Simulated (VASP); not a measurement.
# A series of single points on Au

System: Au (1 atom in the cell).
Method: Kohn-Sham DFT of a periodic cell, PBEsol, VASP PAW PBE potentials, recommended, no spin polarisation (VASP 6.6.1).

The 7 runs differ only in the geometry, by an even scaling of the cell at fixed fractional positions. The structure derives from an entry of the Crystallography Open Database.

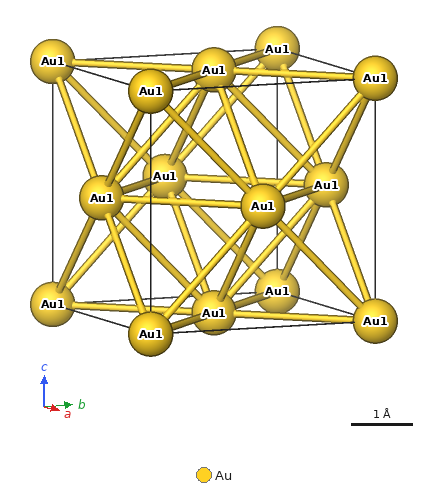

Figure 1. The structure of run 4 (ball-and-stick view of the cell 4 times as large as that of the calculation, set on its symmetry axes, seen slightly off an axis; atoms are numbered from 1 in the order of the input).

**INCAR of run 4**
```
SYSTEM = Au
PREC = Accurate ; ENCUT = 520
EDIFF = 1E-7 ; ISMEAR = -1
SIGMA = 0.05 ; LREAL = .False.
LASPH = .True. ; NELM = 60
ALGO = Normal ; ISIF = 2
LWAVE = .False. ; LCHARG = .False.
GGA = PS ; NBANDS = 12
```

**KPOINTS of run 4**
```
Automatic mesh
0
Gamma
  11 11 11
  0 0 0
```

**POSCAR of run 4**
```
Au
1.0
    0.0000000000      2.0350000000      2.0350000000
    2.0350000000      0.0000000000      2.0350000000
    2.0350000000      2.0350000000      0.0000000000
Au
1
Direct
    0.0000000000      0.0000000000      0.0000000000
```

Command:
```bash
cat potpaw_PBE.64/Au/POTCAR > POTCAR
mpirun -np 1 vasp_std > vasp.out
```

Run 5 differs from it as follows:
```diff
-    0.0000000000      2.0350000000      2.0350000000
-    2.0350000000      0.0000000000      2.0350000000
-    2.0350000000      2.0350000000      0.0000000000
+    0.0000000000      2.0484772140      2.0484772140
+    2.0484772140      0.0000000000      2.0484772140
+    2.0484772140      2.0484772140      0.0000000000
```

**Results, with one run withheld**

| run | volume per atom (Å³) | free energy per atom, from the lowest run given (meV) | pressure (GPa) |
| --- | --- | --- | --- |
| 1 | 15.843 | 49.52 | 14.93 |
| 2 | 16.181 | 23.32 | 9.81 |
| 3 | 16.518 | 7.21 | 5.32 |
| 4 | 16.855 | 0.00 | 1.38 |
| 5 | 17.192 | ? | ? |
| 6 | 17.529 | 7.86 | −5.08 |
| 7 | 17.866 | 21.12 | −7.70 |

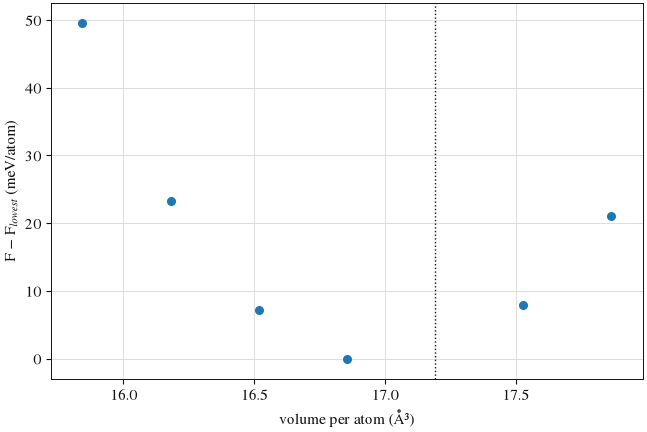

Figure 2. Free energy per atom of the runs given; the dotted line marks run 5.

What should run 5 give?

A cubic polynomial in V^(−2/3) (the Birch–Murnaghan form), fitted to the 6 runs given, misses them by at most 0.02 meV per atom. With x = V^(−2/3) − 0.15261 Å⁻², it reads F = 0.99936 + 2486.6 x + 9.3591e+05 x² + 4.9333e+06 x³ (meV per atom). At run 5 it gives 0.53 meV per atom, and the run itself gives 0.51. The slope of the fit gives a pressure −dF/dV of −1.94 GPa there, and the run prints −2.07 GPa. The two needn't agree exactly: the fit is approximate, and the printed stress carries an error of its own. The fit has its minimum at 16.997 Å³ per atom, where V d²F/dV² gives 176 GPa: the bulk modulus at this level, since symmetry fixes the shape and the positions.

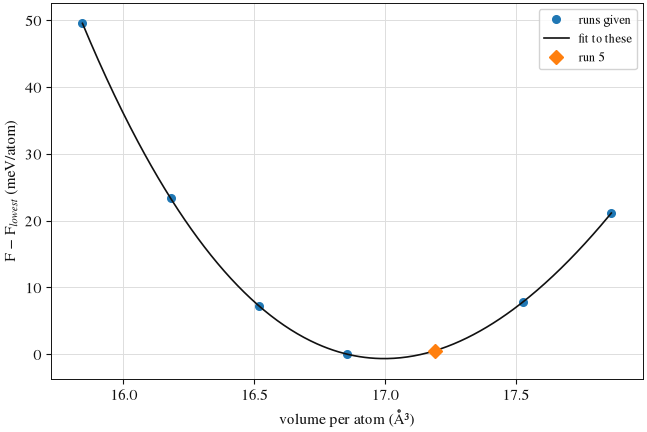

Figure 3. The fit and the withheld run.

**OSZICAR and lines of OUTCAR (run 5)**
```
N       E                     dE             d eps       ncg     rms          rms(c)
DAV:   1     0.488007364751E+02    0.48801E+02   -0.55957E+03  1400   0.816E+02
DAV:   2    -0.356448936149E+01   -0.52365E+02   -0.49271E+02  1588   0.185E+02
DAV:   3    -0.426861580962E+01   -0.70413E+00   -0.70347E+00  1604   0.206E+01
DAV:   4    -0.427092186368E+01   -0.23061E-02   -0.23060E-02  1628   0.138E+00
DAV:   5    -0.427093853919E+01   -0.16676E-04   -0.16675E-04  1640   0.111E-01    0.930E+00
DAV:   6    -0.395622048653E+01    0.31472E+00   -0.86855E-01  1484   0.744E+00    0.579E+00
DAV:   7    -0.393479854641E+01    0.21422E-01   -0.66859E-02  1584   0.205E+00    0.285E+00
DAV:   8    -0.393186712367E+01    0.29314E-02   -0.13018E-03  1528   0.334E-01    0.277E-01
DAV:   9    -0.393185564952E+01    0.11474E-04   -0.12539E-05  1600   0.277E-02    0.165E-02
DAV:  10    -0.393185806645E+01   -0.24169E-05   -0.13597E-06  1652   0.937E-03    0.625E-04
DAV:  11    -0.393185808075E+01   -0.14308E-07   -0.51073E-08  1056   0.182E-03
   1 F= -.39318581E+01 E0= -.39312458E+01  d E =-.122463E-02
[... from OUTCAR:]
  free energy    TOTEN  =        -3.93185808 eV
  energy without entropy =       -3.93063345  energy(sigma->0) =       -3.93124577
 E-fermi :   9.1525     XC(G=0): -12.8324     alpha+bet :-13.8118
  free  energy   TOTEN  =        -3.9318580808 eV
  energy  without entropy=       -3.9306334532  energy(sigma->0) =       -3.93124577
```

Notes: Spin–orbit coupling is left out, which matters for Au.

Wall-clock times: PBEsol single point, 9.2 s; PBEsol equation of state (6 runs), 8.8 to 10 s each. They ran on one MPI rank of Intel Xeon Platinum 8259CL (Skylake/Cascade Lake). Each time covers all that its run computed. The hosts were shared with other jobs, which can slow a run.
